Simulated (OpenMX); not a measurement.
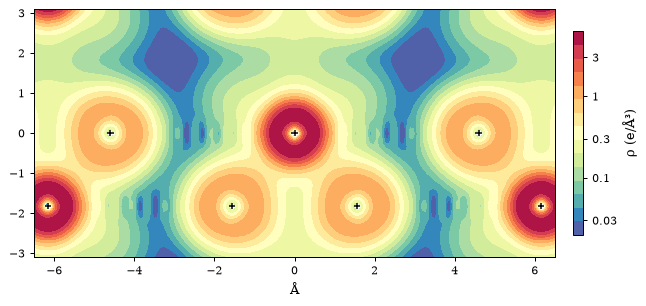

The valence charge density (pseudo) on a plane through atoms (crosses mark nuclei in the plane).

The calculation used Kohn-Sham DFT of a periodic cell, PBE, OpenMX 2013 PBE set in OpenMX.

Candidates:
A. MoS$_{2}$, a = 3.17 Å, b = 3.17 Å, c = 12.32 Å, α = 90.00°, β = 90.00°, γ = 120.00°. Space group P6₃/mmc; not relaxed (largest force 0.4 eV/Å); computed pressure about 5 GPa in this cell.
B. AgRh, a = 2.81 Å, b = 2.81 Å, c = 4.87 Å, α = 90.00°, β = 90.00°, γ = 120.00°. Space group P-6m2; a structure from a database of computed crystals, not necessarily the ambient phase; computed pressure about −4 GPa in this cell.
C. PdPt (slab), a = 2.77 Å, b = 2.77 Å, c = 26.40 Å, α = 90.00°, β = 90.00°, γ = 120.00°. Not relaxed (largest force component 0.4 eV/Å).

> Which system is this?

Candidate A: MoS$_{2}$ on the (110) plane of the conventional cell, which holds Mo and S. Mo–S (2.41 Å): ρ is about 0.57 e/Å³ halfway.

Wall-clock times: PBE single point (2 runs, 2 to 6 atoms), 74 s to 9 min each on one thread of Arm Neoverse V2; PBE band structure (6 atoms), 6.4 min on one thread of Arm Neoverse V1. Each time covers all that its run computed. The hosts were shared, so the times are rough.
